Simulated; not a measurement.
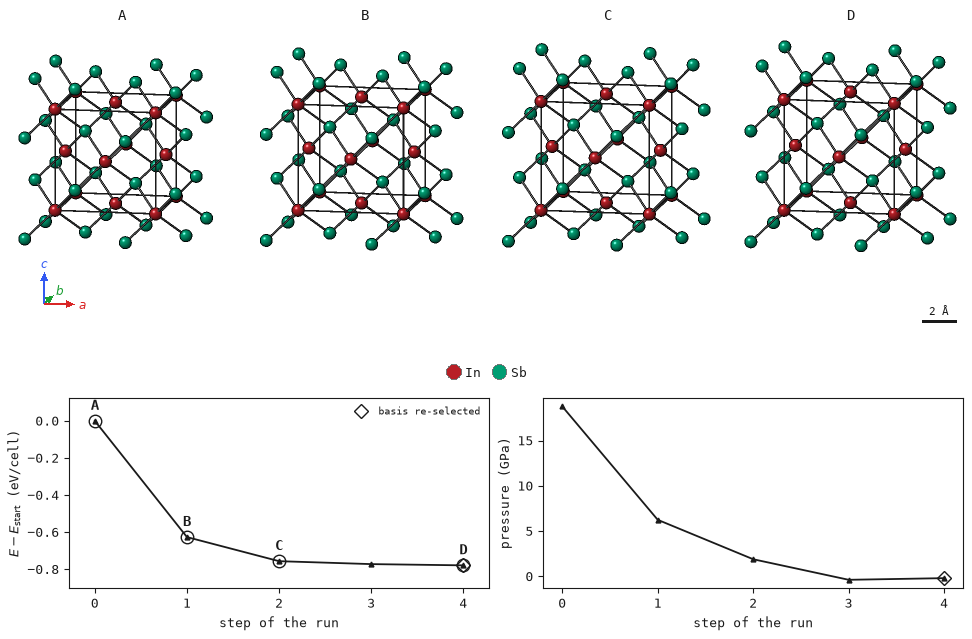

Frames of a relaxation of solid InSb (a generated structure, set up in F-43m) (coarse preliminary run), marked on the history of the run. The picture is a ball-and-stick view of the conventional cell (4 times the calculation's cell), seen slightly off an axis. Lengths and directions refer to the drawn axes.

Case: N → Sb on all its sites, cell and atoms relaxed.

Level of theory: DFT PBE, scalar-relativistic, plane waves, PAW. (plane-wave cutoff 420 eV; k-point mesh 6 × 6 × 6; occupations gaussian; smearing width 0.1 eV; no spin polarisation; cell and atoms relaxed; force threshold 0.05 eV/Å; at most 60 steps)

> Describe the path.

Over 3 accepted moves (4 points after the start) the energy falls by 0.779 eV per cell of the calculation. All forces vanish by symmetry, so only the cell relaxes. Pressure: 18.77 GPa at the start and −0.20 GPa at the end. At 1 point the geometry stayed and the basis and grid were re-selected for the new cell (energy shift of 6.7 meV per cell of the calculation at most each time). No atom moves by more than 0.005 Å relative to the cell. The volume changes by +31.6 %, with a = b = c 6.069 → 6.651 Å (+9.6 %). Among the contacts that change: In–Sb 2.628 → 2.880 Å. The space group stays F-43m (No. 216). Cost: 8.5 s on 1 thread of INTEL(R) XEON(R) PLATINUM 8581C CPU @ 2.30GHz (Emerald Rapids), on a shared host, peak memory 0.39 GiB. Energy changes below include the shifts from bases selected anew. From step 0 to 1: volume +15.3 %, energy −0.627 eV per cell of the calculation. From step 1 to 2: volume +8.3 %, energy −0.130 eV per cell of the calculation. From step 2 to 4: volume +5.4 %, energy −22.5 meV per cell of the calculation.
